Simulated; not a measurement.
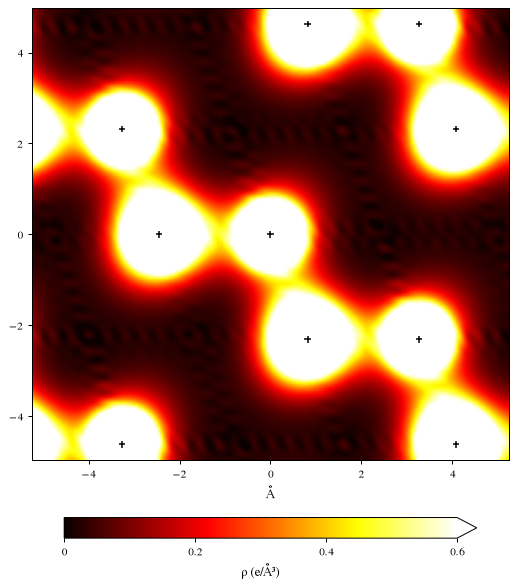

The valence charge density (pseudo) on a plane through atoms (crosses mark nuclei in the plane).

All numbers below come from DFT PBEsol, scalar-relativistic, plane waves, PAW.

Candidates:
A. GaAs, a = 9.80 Å, b = 9.80 Å, c = 9.80 Å, α = 109.47°, β = 109.47°, γ = 109.47°. Space group F-43m; a structure from a database of computed crystals, not necessarily the ambient phase.
B. Ga$_{16}$As$_{15}$Se (cell charge +1, with a compensating background) (cell with a defect), a = 9.80 Å, b = 9.80 Å, c = 9.80 Å, α = 109.47°, β = 109.47°, γ = 109.47°. 
C. HfSiO$_{4}$, a = 6.58 Å, b = 6.58 Å, c = 10.09 Å, α = 109.04°, β = 109.04°, γ = 90.00°. Space group I4₁/amd; a structure from a database of computed crystals, not necessarily the ambient phase.

Q: Which system is this?

A: Candidate A: GaAs on the (010) plane of the calculation cell, which holds Ga and As. Ga–As (2.45 Å): ρ at the midpoint is about 0.5 e/Å³.

Wall times: PBEsol single point (2 runs, 32 to 36 atoms), 7.7 to 12 s each; PBEsol relaxation (32 atoms), 28 s. They ran on 8 threads of Arm Neoverse V1 or Arm Neoverse V2. This isn't a like-for-like benchmark. The hosts were shared, and the program was a development build.
